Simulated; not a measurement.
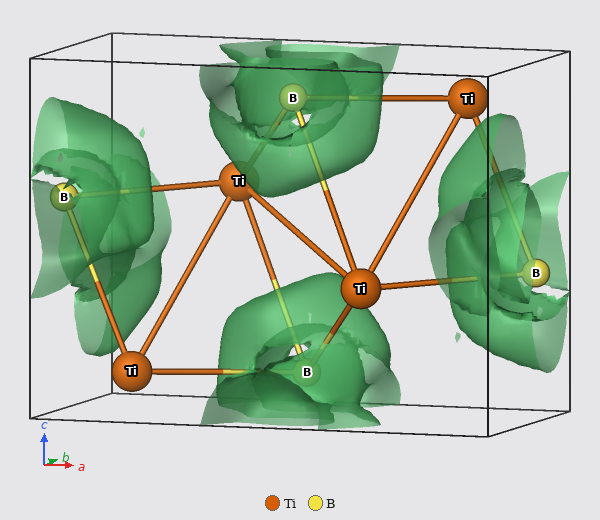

*TiB. Isosurface of the electron localisation function at 0.65 (green), seen slightly off an axis. Core shells and regions of very low density are left out. Sticks mark near contacts.*

Space group Pnma; computed without spin polarisation.

These are results of DFT r2SCAN, scalar-relativistic, plane waves, PAW, not measurements.

In a PAW calculation such maps are meaningful between the atoms, not at the nuclei.

### Describe the localisation domains.

The surface consists of channels that run through the cell in one direction, counted in one cell of 8 atoms. Regions shared between cells count once. Profiles from the grid: B–B (1.82 Å): the ELF peaks at about 0.85 between the atoms. Ti–B (2.35 Å): the ELF peaks at about 0.60 in the valence shell of B, 0.8 Å from its nucleus, and is about 0.20 at the midpoint.

### Does the calculation give a band gap?

It has no gap at the Fermi level at this level of theory.

The r2SCAN relaxation behind this (8 atoms in its input) took 4.2 min (wall time) on 2 threads of Intel Xeon at 2.5 GHz (Skylake/Cascade Lake), with a peak memory of 1 GiB. The host was shared, so the time is rough. The program was a development build.
